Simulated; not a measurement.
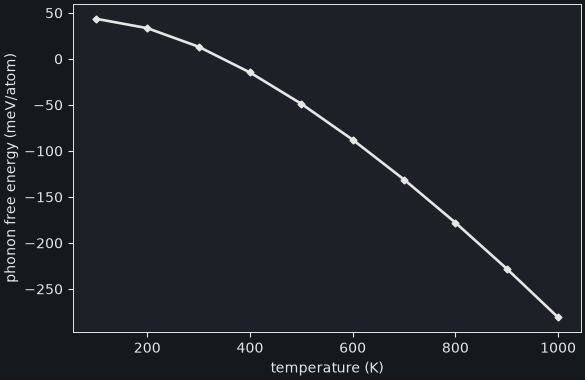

The picture above shows the phonon free energy against temperature for TiFe, space group Pm-3m (No. 221).

Cell as given: a = 2.916 Å, b = 2.916 Å, c = 2.916 Å, α = 90.00°, β = 90.00°, γ = 90.00°; 2 atoms.

Computed with an electronic-structure code: plane-wave density functional theory, PAW datasets, Gaussian smearing 0.15 eV: harmonic lattice thermodynamics at fixed volume from displacements in the supercell given. Level: PBEsol, collinear spin. The state reached is without moments.

| setting | value |
| --- | --- |
| PAW set | soft_2 |
| wave cutoff | 420 eV |
| k mesh of unit cell | 12×12×12 |
| supercell | (2, 2, 2) |

### How does the phonon free energy vary with temperature?

It falls from 44 meV/atom at temperature 100 K to −281 meV/atom at 1000 K.

### What does the calculation give for the zero point phonon energy?

44.8 meV/atom.

Caveats: a metal or a gap under 0.1 eV, low and unstable modes depend on mesh and smearing.

Timing: the PBEsol phonon run behind this took 80 s of wall time on 4 threads of Arm Neoverse V2, with a peak memory of 1.9 GiB. The host was shared, so the time is rough. The program was a development build.
